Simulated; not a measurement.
Read the following structure.

```xyz
24
Lattice="4.6627 0.0000 0.0000 0.0000 7.9875 0.0000 0.0000 0.0000 8.3637" Properties=species:S:1:pos:R:3 pbc="T T T"
Ti    3.4970    1.9969    6.2728
Ti    2.3313    0.0000    4.1818
Si    3.4970    4.6835    6.2728
Si    3.4970    7.2978    6.2728
Si    2.3313    5.3009    4.1818
Si    2.3313    2.6866    4.1818
Ti    3.4970    5.9906    2.0909
Ti    2.3313    3.9937    0.0000
Si    3.4970    0.6897    2.0909
Si    3.4970    3.3040    2.0909
Si    2.3313    1.3072    0.0000
Si    2.3313    6.6803    0.0000
Ti    1.1657    1.9969    2.0909
Ti    0.0000    0.0000    0.0000
Si    1.1657    4.6835    2.0909
Si    1.1657    7.2978    2.0909
Si    0.0000    5.3009    0.0000
Si    0.0000    2.6866    0.0000
Ti    1.1657    5.9906    6.2728
Ti    0.0000    3.9937    4.1818
Si    1.1657    0.6897    6.2728
Si    1.1657    3.3040    6.2728
Si    0.0000    1.3072    4.1818
Si    0.0000    6.6803    4.1818
```

> Say what kind of structure these coordinates give.

Composition: TiSi2. Symmetry: Fddd (No. 70), face-centred orthorhombic lattice. It has 24 atoms to the cell (8 Ti, 16 Si).

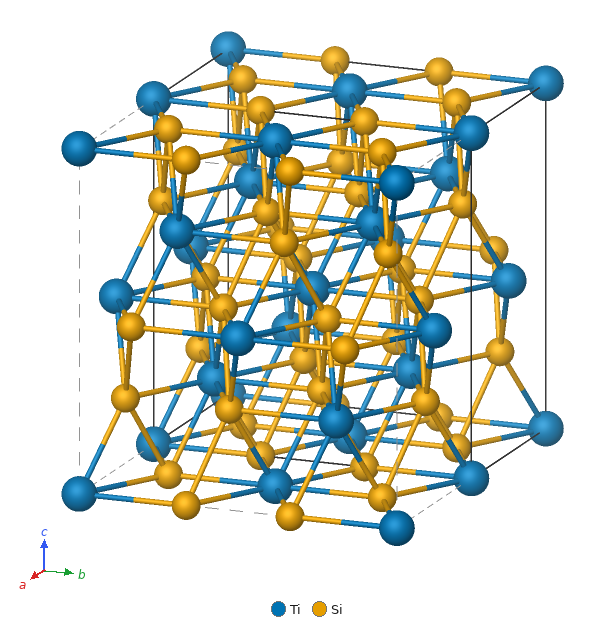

This ball-and-stick model is shown slightly off an axis. The picture spans 2×1×1 cells, one conventional unit cell being drawn with solid lines. Colours: titanium blue, silicon orange.

The cell started as a structure as deposited in the Crystallography Open Database. It was relaxed with DFT PBE, scalar-relativistic, plane waves, PAW under a constraint or pressure on the cell, so some stress remains.

At this level of theory the run's own cell isn't at rest (compressed, at 15 GPa), so its distances can differ from those at equilibrium, the more so the softer the solid.

Run time: a run of the calculation behind this (6 atoms in its input) took 74 s of wall time on one thread of Arm Neoverse V2, with a peak memory of 0.56 GiB. Command: `dft run input.yaml --threads 1 --pin off --max-ram 2560MiB --backend cpu --events-out ev --progress --plain --runs-dir out`. The host was shared, and the program was a development build.
